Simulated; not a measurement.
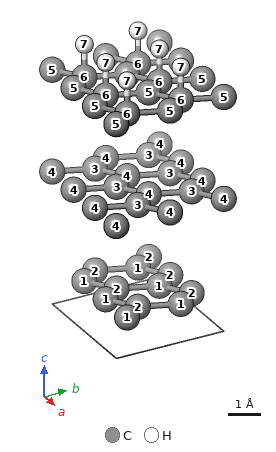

This is the input geometry for a constrained relaxation of a slab of composition HC₆ (cut from the R-3m phase). A ball-and-stick model of the 3 × 2 repeat of the cell, outlined in the plane, without the vacuum, seen slightly off an axis.

Case: H put at a top C site. The slab is the (0 0 1) face of C with H on it. 2 atoms are held fixed.

All numbers below come from DFT PBE+D3(BJ), scalar-relativistic, plane waves, PAW.

The input:
```yaml
crystal:
  lattice:
    - [2.4650495083, 0.0, 0.0]
    - [-1.2325247542, 2.1347954958, 0.0]
    - [0.0, 0.0, 25.6987123419]
  atoms:
    - { symbol: C, position: [0.6666666667, 0.3333333333, 0.3307558716] }
    - { symbol: C, position: [0.3333333333, 0.6666666667, 0.3308185209] }
    - { symbol: C, position: [0.3333333333, 0.6666666667, 0.4610562199] }
    - { symbol: C, position: [0.0, 0.0, 0.4611188691] }
    - { symbol: C, position: [0.0, 0.0, 0.5913565682] }
    - { symbol: C, position: [0.6666666667, 0.3333333333, 0.5914192174] }
    - { symbol: H, position: [0.6666666667, 0.3333333333, 0.6334446693], spin: 1.0 }
basis:
  ecutwfc: 420
kpoints:
  mp_grid: { grid: [12, 12, 1] }
hamiltonian:
  xc: pbe
  dispersion: d3bj
scf:
  occupations: { method: gaussian, width: 0.05 }
output:
  forces: true
  eigenvalues: true
  populations: true
  write_density: true
  write_potential: true
  elf: true
  volumetric_format: npy
magnetization:
  spin_polarized: true
relax:
  adjacent_minimum: "off"
  f_tol: 0.03
  max_steps: 70
  constraints: [{ sites: [0, 1] }]
efield:
  axis: 3
  dipole_correction: true
  ramp_width: 0.04
```

Launched with:
```bash
dft run input.yaml --threads 1 --pin off --max-ram 2560MiB --backend cpu --events-out ev --progress --plain --runs-dir out
```

Predict the outcome.

C5 moves most: 0.25 Å along the normal (−c). By element the largest moves are C 0.25 Å, H 0.11 Å. The cell stays as it was. Near-neighbour distances that change, for instance: C6–H7 1.080 → 1.174 Å, C5–C6 1.423 → 1.447 Å. Among the angles between lasting bonds that change: C5–C6–H7 90.1° → 100.5°, C6–C5–C6 120.0° → 116.8°. After 5 accepted moves (6 points after the start) the energy has fallen by 0.569 eV per cell of the calculation. The largest force component goes from 3 to 0.0072 eV/Å. The line search rejected the trial step at point 4 of the run, counted from 0. The program noted that the starting moments weren't kept.

After the run, drawn alike:

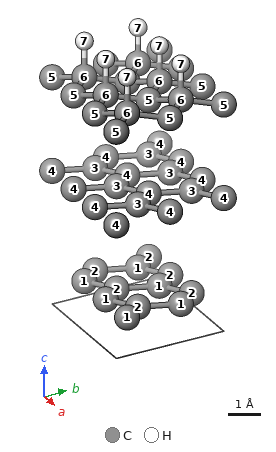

Limits of the set-up: the periodic images lie only 2.5 Å apart, so the values are limited by the cell's size.

Time and hardware: the PBE+D3(BJ) relaxation behind this (7 atoms in its input) took 4.5 min on one thread of Arm Neoverse N1, with a peak memory of 0.41 GiB. The host was shared, and the program was a development build.
